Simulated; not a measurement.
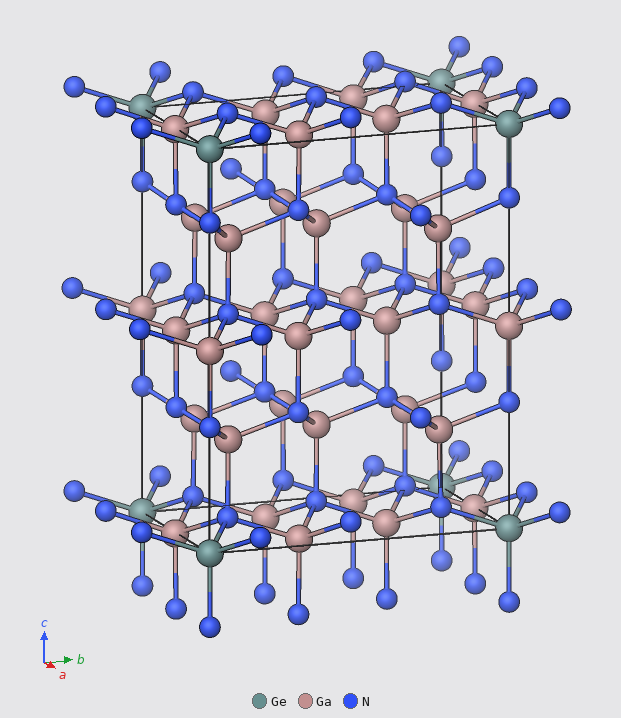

Ball-and-stick drawing of the structure, looking slightly off an axis. The box is the cell (the run's own, in a reduced setting); atoms on or close to its faces, edges and corners are drawn wherever they repeat. Some atoms of the next cells are drawn as well.

Size of the cell: a = 6.36 Å, b = 8.41 Å, c = 10.33 Å, α = 90.00°, β = 90.00°, γ = 100.89°.

Bond cut-offs: Ga–N up to 2.44 Å, Ge–N up to 2.48 Å (cut-off distances).

The composition is Ga23GeN24.

**What are the neighbours of Ge?**

Four N in a tetrahedral arrangement at about 1.9 Å.

**Which atoms are bonded to Ga?**

Each Ga has four N in a tetrahedral arrangement at about 1.9 to 2.0 Å.

**In how many dimensions do the bonds extend?**

The bonds build a three-dimensional framework.

It goes back to a structure as deposited in the Crystallography Open Database, repeated into a supercell with a point defect put in. The atoms were relaxed in a fixed cell with the program, DFT, PBE, plane-wave PAW, scalar-relativistic.

At this level of theory the cell isn't at rest (compressed, at 8 GPa), so its distances can differ from those at equilibrium, the more so the softer the solid.

Time and hardware: the run behind this (48 atoms in its input) needed 8.1 min (wall time) on 4 threads of Arm Neoverse V1, with a peak memory of 4.3 GiB. Launch command: `dft run input.yaml --threads 4 --pin off --max-ram 8192MiB --backend cpu --events-out ev --progress --plain --runs-dir out`. The host was shared, so the time is rough. The program was a development build.
